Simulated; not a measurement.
## Two runs on TaAlO$_{4}$

System: TaAlO$_{4}$ (Cmmm, 6 atoms in the cell).
Method of the first run: DFT, PBE, plane waves, PAW, no spin polarisation.

The structure derives from a Materials Project entry. The geometry comes from this level: r2SCAN (a point of a series of volumes). Text and figures count atoms from 1; the logs count them from 0 in places.

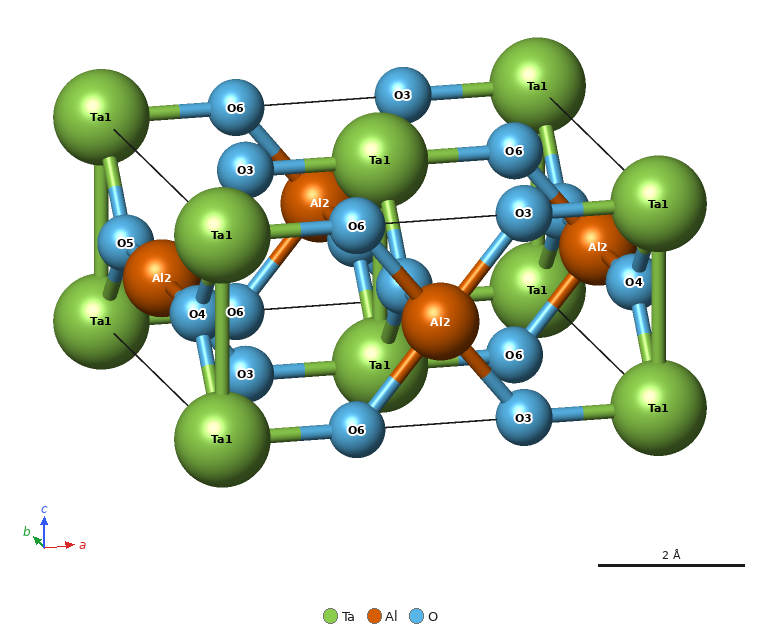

Fig. 1: The structure as given in the input (ball-and-stick view of the cell 2 times as large as that of the calculation, set on its symmetry axes, seen slightly off an axis; atoms are numbered from 1 in the order of the input). An atom can appear more than once, as a periodic image. Near neighbours in the periodic cell (some may lie outside the picture): Ta has 6 O at 1.91 to 1.93 Å and 2 Ta at 2.91 Å; Al has 6 O at 1.88 to 1.89 Å; O has 2 Al at 1.88 Å and 1 Ta at 1.91 Å; O has 1 Al at 1.89 Å and 2 Ta at 1.93 Å.

### The input, the first run
```yaml
crystal:
  lattice:
    - [3.1023859689, -3.1589663559, 0.0]
    - [3.1023859689, 3.1589663559, 0.0]
    - [0.0, 0.0, 2.9052531247]
  atoms:
    - { symbol: Ta, position: [0.0, 0.0, 0.0] }
    - { symbol: Al, position: [0.5, 0.5, 0.5] }
    - { symbol: O, position: [0.6917307822, 0.6917307822, 0.0] }
    - { symbol: O, position: [0.7986433616, 0.2013566384, 0.5] }
    - { symbol: O, position: [0.2013566384, 0.7986433616, 0.5] }
    - { symbol: O, position: [0.3082692178, 0.3082692178, 0.0] }
kpoints:
  mp_grid: { grid: [2, 2, 4] }
hamiltonian:
  xc: pbe
scf:
  occupations: { method: fermi_dirac, width: 0.02 }
  n_extra_bands: 5
output:
  forces: true
  stress: true
  eigenvalues: true
basis:
  ecutwfc: 260
```

Launched with:
```bash
dft run input.yaml --threads 2 --pin off --max-ram 3686MiB --backend cpu --events-out ev --progress --plain --runs-dir out
```

Hardware: 2 threads of Arm Neoverse V1, 24 GiB of memory available, shared host.

### Output, shortened to warnings, some set-up lines, iterations and results (the first run)
```
Warning: basis.ecutwfc = 260 eV is below the records' recommended 420 eV, and the density's cutoff is lower with it unless basis.ecutrho_ratio is high enough to keep the records' density cutoff: compare with a run at a higher cutoff
Basis set: ecut = 260 eV, 531 PW (Γ), exchange–correlation on 48×48×32 points (8 copies of the dense FFT grid, shifted against one another)
Symmetry: 8 space group operations
k-points: 9 of 16
Initial density: superposition of atomic densities (neutral atoms: chi_scale 0, normalization atom), corrected by the library's trained network
[...]
SCF iter   1: F=—  HF=-12740.718015 eV  |F-HF|=—  |Δ(HF+E_count)|=         —  Δρ=4.89e-2  dr2=4.00e-1  ethr=1.77e-3  ⟨swp⟩=6.7  Hψ=1114  notcnv=0
SCF iter   2: F=—  HF=-12740.629439 eV  |F-HF|=—  |Δ(HF+E_count)|=   8.86e-2  Δρ=1.66e-2  dr2=3.17e-2  ethr=1.00e-3  ⟨swp⟩=2.0  Hψ=434  notcnv=0  defer=9
SCF iter   3: F=—  HF=-12740.642690 eV  |F-HF|=—  |Δ(HF+E_count)|=   1.33e-2  Δρ=5.65e-3  dr2=3.54e-3  ethr=7.93e-5  ⟨swp⟩=2.0  Hψ=355  notcnv=0  defer=9
SCF iter   4: F=—  HF=-12740.645649 eV  |F-HF|=—  |Δ(HF+E_count)|=   2.96e-3  Δρ=7.34e-4  dr2=1.35e-4  ethr=8.86e-6  ⟨swp⟩=2.0  Hψ=359  notcnv=0  defer=9
SCF iter   5: F=—  HF=-12740.645711 eV  |F-HF|=—  |Δ(HF+E_count)|=   6.17e-5  Δρ=1.32e-4  dr2=3.66e-6  ethr=3.38e-7  ⟨swp⟩=2.0  Hψ=325  notcnv=0  defer=9
SCF iter   6: F=—  HF=-12740.645600 eV  |F-HF|=—  |Δ(HF+E_count)|=   1.11e-4  Δρ=2.43e-5  dr2=1.37e-7  ethr=9.14e-9  ⟨swp⟩=2.0  Hψ=372  notcnv=0  defer=9
SCF iter   7: F=-12740.645600 eV  HF=-12740.645600 eV  |F-HF|=2.19e-9  |Δ(HF+E_count)|=   9.44e-8  Δρ=4.02e-6  dr2=2.64e-9  ethr=2.50e-10  ⟨swp⟩=9.1  Hψ=881  notcnv=0
SCF 1 converged in 7 iterations: F = -12740.645600 eV  dr2 = 2.64e-9
SCF converged after 7 iterations
Free energy (F): -12740.645600 eV
Harris-Foulkes:  -12740.645600 eV  (|F-HF|=2.19e-9)
Internal energy: -12740.645600 eV  (E = F + TS)
E sigma→0 (E₀):  -12740.645600 eV
Fermi energy:    11.809675 eV
--- Per-component energies (eV) ---
  E_band       = -139.779833
  E_kinetic    = 1135.809407
  E_local      = -2147.522562  (includes V_loc(G=0)·N_el)
  E_nonlocal   = 194.922573
  E_hartree    = 779.474385
  E_xc         = -565.926261
  E_vxc        = -626.139059  (∫ρ·V_xc dr)
  E_paw        = -9492.517393  (= ΣΔE_a)
  E_vpaw       = -255.855694  (= ΣTr[D̂ρ^β])
  E_aug_tail   = 0.056179  (compensation charges beyond the density's cutoff)
  E_ewald      = -2644.941928
  E_smearing   = -0.000000  (= −TS)
  E_closure    = 0.000000  (closes the sum)
  Σ components = -12740.645600   (vs F -12740.645600, Δ=0.00e0)
--- Forces (eV/Å), atoms counted from 1 ---
  atom   1  Ta    -0.00000000     0.00000000     0.00000000
  atom   2  Al    -0.00000000    -0.00000000     0.00000000
  atom   3  O     -0.59948627     0.00000000     0.00000000
  atom   4  O     -0.00000000     1.49520396    -0.00000000
  atom   5  O      0.00000000    -1.49520396     0.00000000
  atom   6  O      0.59948627    -0.00000000    -0.00000000
  max |Σ_I F_I| component: 2.15e-16 eV/Å
--- Stress (GPa, compression-positive) ---
       35.667951      -0.000000      -0.000000
       -0.000000      30.826912      -0.000000
       -0.000000      -0.000000      38.330845
  P = ⅓ Tr σ = 34.9419 GPa (349.419 kbar)
```

For the second run the input was changed thus:
```diff
-    - [3.1023859689, -3.1589663559, 0.0]
-    - [3.1023859689, 3.1589663559, 0.0]
-    - [0.0, 0.0, 2.9052531247]
+    - [3.312627168, -3.3730418711, 0.0]
+    - [3.312627168, 3.3730418711, 0.0]
+    - [0.0, 0.0, 3.1021351073]
```

Predict how the results change.

With the same functional and potentials, the second run lies 36.6 meV per atom lower. The gap on the mesh goes from 2.21 to 1.59 eV. The pressure goes from 34.94 to −21.26 GPa. The largest force goes from 1.495 to 1.125 eV/Å. The volume per atom goes from 9.49 to 11.55 Å³. The number of SCF iterations is the same. The plane waves at Γ go from 531 to 661.

### Output, shortened to warnings, some set-up lines, iterations and results (the second run)
```
Warning: basis.ecutwfc = 260 eV is below the records' recommended 420 eV, and the density's cutoff is lower with it unless basis.ecutrho_ratio is high enough to keep the records' density cutoff: compare with a run at a higher cutoff
Basis set: ecut = 260 eV, 661 PW (Γ), exchange–correlation on 50×50×36 points (8 copies of the dense FFT grid, shifted against one another)
Symmetry: 8 space group operations
k-points: 9 of 16
Initial density: superposition of atomic densities (neutral atoms: chi_scale 0, normalization atom), corrected by the library's trained network
[...]
SCF iter   1: F=—  HF=-12740.936068 eV  |F-HF|=—  |Δ(HF+E_count)|=         —  Δρ=4.48e-2  dr2=4.09e-1  ethr=1.77e-3  ⟨swp⟩=6.6  Hψ=1051  notcnv=0
SCF iter   2: F=—  HF=-12740.853154 eV  |F-HF|=—  |Δ(HF+E_count)|=   8.29e-2  Δρ=1.76e-2  dr2=4.30e-2  ethr=1.02e-3  ⟨swp⟩=2.4  Hψ=438  notcnv=0  defer=9
SCF iter   3: F=—  HF=-12740.864036 eV  |F-HF|=—  |Δ(HF+E_count)|=   1.09e-2  Δρ=4.55e-3  dr2=5.48e-3  ethr=1.08e-4  ⟨swp⟩=2.0  Hψ=392  notcnv=0  defer=9
SCF iter   4: F=—  HF=-12740.865436 eV  |F-HF|=—  |Δ(HF+E_count)|=   1.40e-3  Δρ=3.63e-4  dr2=1.10e-4  ethr=1.37e-5  ⟨swp⟩=2.0  Hψ=356  notcnv=0  defer=9
SCF iter   5: F=—  HF=-12740.865433 eV  |F-HF|=—  |Δ(HF+E_count)|=   3.26e-6  Δρ=1.16e-4  dr2=1.10e-5  ethr=2.76e-7  ⟨swp⟩=2.0  Hψ=306  notcnv=0  defer=9
SCF iter   6: F=—  HF=-12740.865023 eV  |F-HF|=—  |Δ(HF+E_count)|=   4.10e-4  Δρ=2.23e-5  dr2=3.51e-7  ethr=2.75e-8  ⟨swp⟩=2.0  Hψ=336  notcnv=0  defer=9
SCF iter   7: F=-12740.865023 eV  HF=-12740.865023 eV  |F-HF|=6.59e-9  |Δ(HF+E_count)|=   1.46e-7  Δρ=4.46e-6  dr2=1.93e-8  ethr=2.50e-10  ⟨swp⟩=8.7  Hψ=918  notcnv=0
SCF 1 converged in 7 iterations: F = -12740.865023 eV  dr2 = 1.93e-8
SCF converged after 7 iterations
Free energy (F): -12740.865023 eV
Harris-Foulkes:  -12740.865023 eV  (|F-HF|=6.59e-9)
Internal energy: -12740.865023 eV  (E = F + TS)
E sigma→0 (E₀):  -12740.865023 eV
Fermi energy:    8.760036 eV
--- Per-component energies (eV) ---
  E_band       = -242.430795
  E_kinetic    = 1105.260221
  E_local      = -2354.776447  (includes V_loc(G=0)·N_el)
  E_nonlocal   = 188.653298
  E_hartree    = 841.765103
  E_xc         = -558.190929
  E_vxc        = -615.892383  (∫ρ·V_xc dr)
  E_paw        = -9486.553325  (= ΣΔE_a)
  E_vpaw       = -249.255993  (= ΣTr[D̂ρ^β])
  E_aug_tail   = 0.053500  (compensation charges beyond the density's cutoff)
  E_ewald      = -2477.076444
  E_smearing   = -0.000000  (= −TS)
  E_closure    = -0.000000  (closes the sum)
  Σ components = -12740.865023   (vs F -12740.865023, Δ=0.00e0)
--- Forces (eV/Å), atoms counted from 1 ---
  atom   1  Ta    -0.00000000     0.00000000     0.00000000
  atom   2  Al     0.00000000     0.00000000     0.00000000
  atom   3  O      0.56711368     0.00000000    -0.00000000
  atom   4  O     -0.00000000    -1.12474605    -0.00000000
  atom   5  O      0.00000000     1.12474605     0.00000000
  atom   6  O     -0.56711368    -0.00000000     0.00000000
  max |Σ_I F_I| component: 1.39e-17 eV/Å
--- Stress (GPa, compression-positive) ---
      -21.172418      -0.000000       0.000000
       -0.000000     -19.402263      -0.000000
        0.000000      -0.000000     -23.210512
  P = ⅓ Tr σ = -21.2617 GPa (-212.617 kbar)
```

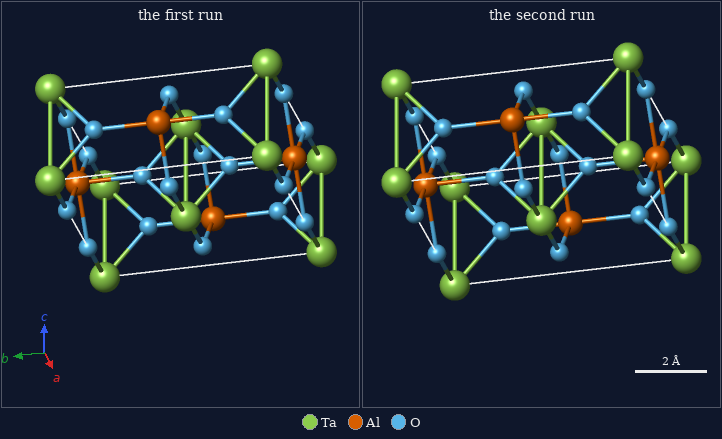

Fig. 2: The two input geometries at one scale (ball-and-stick view of the cell 2 times as large as that of the calculation, set on its symmetry axes, seen at an oblique angle). No atom moves by more than 0.005 Å relative to the cell. The drawn cell changes as follows: a 6.205 → 6.625 Å (+6.8 %), b 6.318 → 6.746 Å (+6.8 %), c 2.905 → 3.102 Å (+6.8 %); the volume changes by +21.7 %. Among the contacts that change: Ta–Ta 2.905 → 3.102 Å, O–Ta 1.931 → 2.062 Å, O–Ta 1.913 → 2.042 Å, Al–O 1.887 → 2.015 Å.

### The two runs side by side

| quantity | the first run | the second run |
| --- | --- | --- |
| outcome | converged | converged |
| free energy per atom (eV) | −2123.4409 | −2123.4775 |
| gap on the mesh (eV) | 2.21 | 1.59 |
| pressure (GPa) | 34.94 | −21.26 |
| volume per atom (Å³) | 9.49 | 11.55 |
| largest force (eV/Å) | 1.495 | 1.125 |
| SCF iterations | 7 | 7 |
| irreducible k-points | 9 | 9 |
| plane waves at Γ | 531 | 661 |
| wall time (shared host) | 0.52 s | 0.6 s |

For both runs: Warnings: the cutoff is below the recommended one. The mesh needn't hold the band edges, so the true gap of this method can differ. Spin–orbit coupling is left out, which matters for Ta. The k-point mesh may be coarse for a cell of this size, so the results may not be converged.
